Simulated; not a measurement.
CuO

The calculation's input:

```
crystal:
  lattice:
    - [0.0, 2.1128983512, 2.1128983512]
    - [2.1128983512, 0.0, 2.1128983512]
    - [2.1128983512, 2.1128983512, 0.0]
  atoms:
    - { symbol: Cu, position: [0.0, 0.0, 0.0] }
    - { symbol: O, position: [0.5, 0.5, 0.5] }
basis:
  ecutwfc: 420
kpoints:
  mp_grid: { grid: [18, 18, 18] }
hamiltonian:
  xc: pbesol
scf:
  occupations: { method: gaussian, width: 0.1 }
output:
  forces: true
  stress: true
  eigenvalues: true
  write_density: true
  write_potential: true
  elf: true
  volumetric_format: npy
```

Run with:

```sh
dft run input.yaml --threads 1 --pin off --max-ram 2560MiB --backend cpu --events-out ev --progress --plain --runs-dir out
```

Below, planes, directions and counts refer to the conventional cell (a = 4.23 Å, b = 4.23 Å, c = 4.23 Å, α = 90.00°, β = 90.00°, γ = 90.00°).

Space group Fm-3m; a structure from a database of computed crystals, not necessarily the ambient phase; changed on purpose from its base cell (functional PBEsol, strained and moved within the space group); computed pressure about −7 GPa in this cell; computed without spin polarisation.

The calculation used DFT PBEsol, scalar-relativistic, plane waves, PAW.

What will maps of the valence pseudo-density and electron localisation function show?

Cu–O (2.11 Å): the density is about 0.45 e/Å³ at the midpoint; the ELF peaks at about 0.80 in the valence shell of O, 0.6 Å from its nucleus, and is about 0.15 at the midpoint: no shared electron pair shows on this line.

Does the calculation make it a metal, or give it a gap?

It has no gap at the Fermi level in this calculation; for some compounds with open d or f shells that is a failure of the functional, or of the magnetic order tried, and not a property.

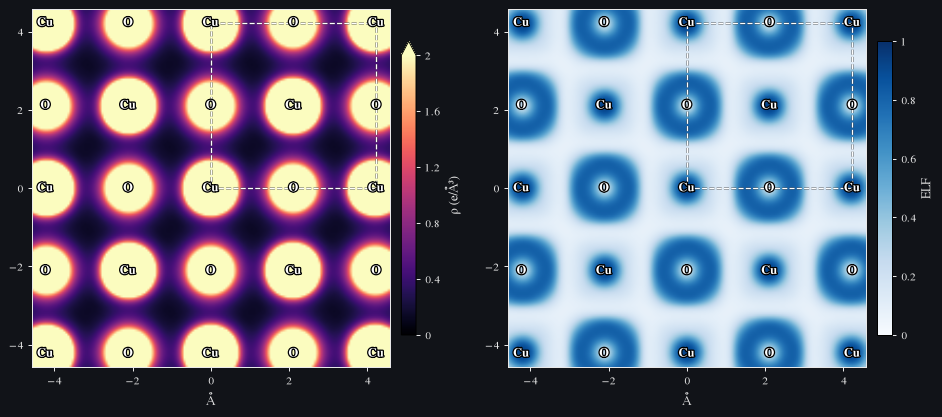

Computed valence pseudo-density and electron localisation function on the (100) plane of the conventional cell, in this order. 

In a PAW calculation such maps are meaningful between the atoms, not at the nuclei.

The PBEsol single point behind this (2 atoms in its input) needed 14 s on one thread (processor not recorded). The program was a development build.
